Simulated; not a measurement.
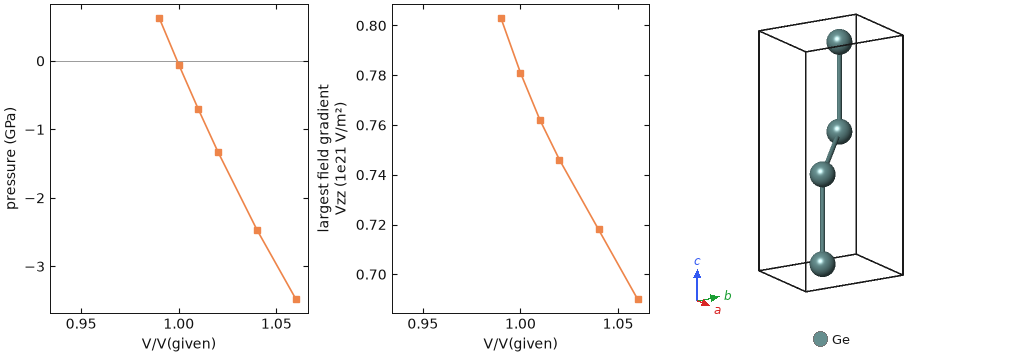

The picture above shows the pressure and largest field gradient Vzz against V/V(given) for Ge, space group P6_3/mmc (No. 194). The conventional cell is drawn beside the plot.

Cell as given: a = 3.998 Å, b = 3.998 Å, c = 6.599 Å, α = 90.00°, β = 90.00°, γ = 120.00°; 4 atoms.

Calculation: periodic Kohn-Sham DFT of a crystal at fixed atoms, scaled to the stated factor times the given cell; pressure positive in compression. Level: PBEsol.

| setting | value |
| --- | --- |
| method | all-electron PAW |
| relativity | scalar |
| k mesh | 11×11×6 |
| occupations | Fermi–Dirac |
| smearing width | 0.05 eV |
| nucleus | Gaussian |

V(given) is 22.83 Å³/atom.

The points at V/V(given) 0.94, 0.96 and 0.98 are left out of the plot. What values does the calculation give there?

```json
{"V/V(given)": "0.94", "pressure (GPa)": "4.755", "largest field gradient Vzz (1e21 V/m²)": "0.897"}
{"V/V(given)": "0.96", "pressure (GPa)": "2.953", "largest field gradient Vzz (1e21 V/m²)": "0.861"}
{"V/V(given)": "0.98", "pressure (GPa)": "1.352", "largest field gradient Vzz (1e21 V/m²)": "0.825"}
```

Caveats: no gap: field gradients move with the k mesh; the atomic fractions, and in a volume scan the shape, are frozen while scaling, which makes layered, chain and framework solids too stiff.

Run times: 9 timed runs behind this (inputs of 4 atoms) took 7.8 to 21 s of wall time each (median 8.5 s), on one thread of Arm Neoverse V2. Launch command: `dft run input.yaml --threads 1 --pin off --max-ram 6144MiB --backend cpu --events-out ev --progress --plain --runs-dir out`. The hosts were shared, so the times are rough. The program was a development build.
